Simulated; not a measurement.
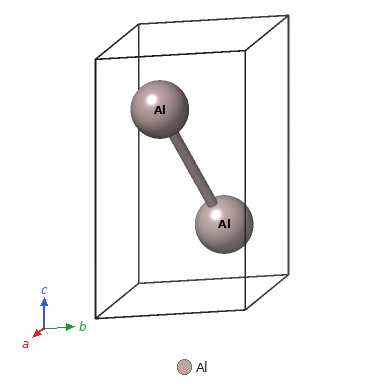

System: Al, space group P6_3/mmc (No. 194). The picture shows the cell.

Starting cell:
```
CELL_PARAMETERS angstrom
2.81246 0.00000 0.00000
-1.40623 2.43566 0.00000
0.00000 0.00000 4.86685
ATOMIC_POSITIONS crystal
Al 0.66667 0.33333 0.75000
Al 0.33333 0.66667 0.25000
```

Method: deformation of a crystal at fixed volume, lengths along the axis scaled against those across it, fractional coordinates fixed, by plane-wave density functional theory with PAW datasets, free energies less that of the undisturbed cell, pressure positive in compression; scalar-relativistic. Level: r2SCAN, no spin polarisation.

```
       setting                              value
   wave cutoff                             500 eV
        k mesh                           24×24×12
   occupations                           Gaussian
smearing width                            0.15 eV
       k shift             (0, 0, 0) (mesh steps)
         start                           as given
          path                              axial
axis direction  (0, 0, 1) (Cartesian unit vector)
```

Predict the energy change and pressure against relative axial ratio. The relative axial ratio takes the values 0.80, 0.85, 0.92, 0.96, 1.00, 1.05, 1.10, 1.20, 1.30.

The energy change is 68 meV/atom at relative axial ratio 0.80 and 274 meV/atom at 1.30; the lowest computed point is at relative axial ratio 0.96 (−6 meV/atom), in a single well. The pressure goes from −0.6 GPa at relative axial ratio 0.80 to 8.7 GPa at 1.30, not monotonically, with a low of −3.2 GPa at 0.96, and changes sign near 1.12.

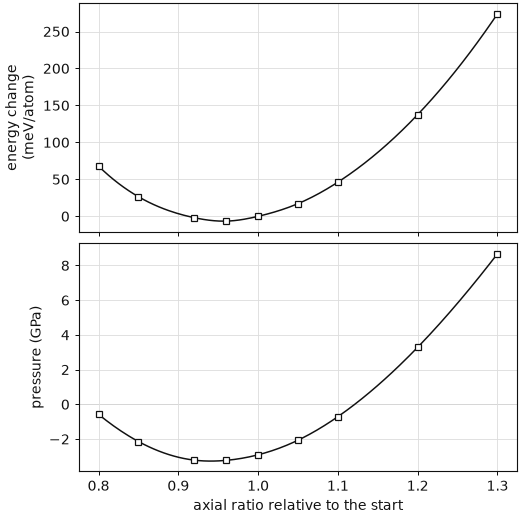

Caveats: reference crystal is not relaxed; the atomic fractions, and in a volume scan the shape, are frozen while scaling, which makes layered, chain and framework solids too stiff.

Timing: 9 of the runs behind this (r2SCAN single point; inputs of 2 atoms) took 12 to 20 s of wall time each (median 14 s), on one thread of Arm Neoverse V1. Launch command: `dft run input.yaml --threads 1 --pin off --max-ram 2560MiB --backend cpu --events-out ev --progress --plain --runs-dir out`. The hosts were shared, and the program was a development build.
